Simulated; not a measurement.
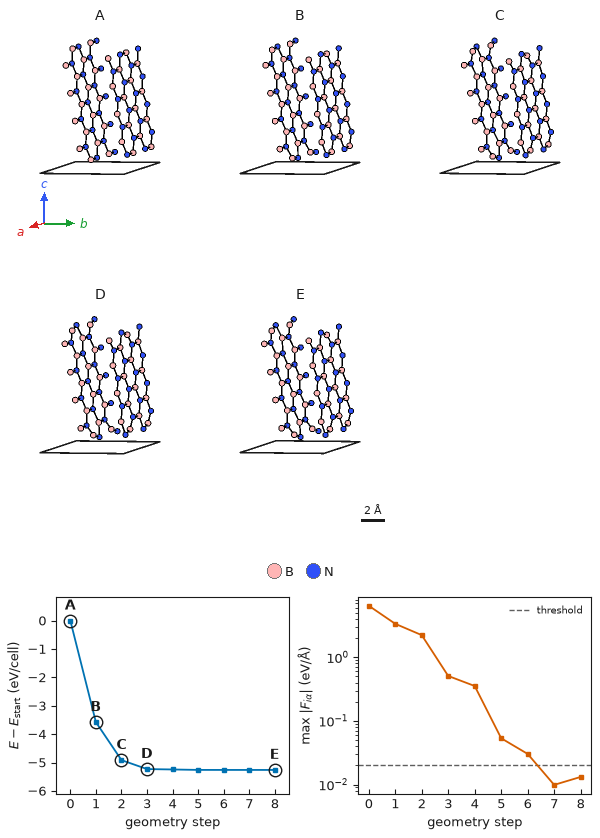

Frames of a relaxation of a slab of composition BN (cut from the P6_3/mmc phase), marked on the history of the run. Style: ball-and-stick. Shown: the 2 × 1 repeat of the cell, outlined in the plane, without the vacuum (origin shifted), slightly off an axis.

Case: (1 1 1) slab, atoms relaxed. The slab is the (1 1 1) face of BN.

All numbers below come from DFT PBEsol, scalar-relativistic, plane waves, PAW. Settings: plane-wave cutoff 420 eV; k-point mesh 7 × 4 × 1; occupations gaussian; smearing width 0.05 eV; no spin polarisation; dipole correction; atoms relaxed in a fixed cell; force threshold 0.02 eV/Å; at most 60 steps.

**Describe the path.**

After 8 geometry steps the energy has fallen by 5.262 eV per cell of the calculation. The largest force component goes from 6.4 to 0.013 eV/Å. The largest moves relative to the layer's centre, 0.48 Å, are those of B atoms. Largest moves by element: B 0.48 Å, N 0.32 Å. The lattice vectors keep their values. Near-neighbour distances that change, for instance: B–B 2.504 → 2.115 Å, B–N 1.446 → 1.302 Å, B–N 1.446 → 1.381 Å, B–N 1.446 → 1.482 Å. Among the angles between lasting bonds that change: N–B–N 120.0° → 150.9°, B–N–B 120.0° → 101.5°, B–N–B 120.0° → 104.9°. Cost: 8.8 min on 4 threads of Intel(R) Xeon(R) Processor @ 2.70GHz, with other jobs on the host, peak memory 2.3 GiB. From step 0 to 1: B atoms move most (0.19 Å), energy −3.578 eV per cell of the calculation. From step 1 to 2: B atoms move most (0.19 Å), energy −1.337 eV per cell of the calculation. From step 2 to 3: B atoms move most (0.07 Å), energy −0.316 eV per cell of the calculation. From step 3 to 8: N atoms move most (0.11 Å), energy −30.5 meV per cell of the calculation.

```csv
step,"E − E(0), meV/atom","largest force component, eV/Å"
0,0.00,6.4434
1,-105.23,3.3489
2,-144.56,2.2233
3,-153.86,0.5077
4,-154.28,0.3530
5,-154.73,0.0533
6,-154.75,0.0303
7,-154.76,0.0099
8,-154.76,0.0132
```
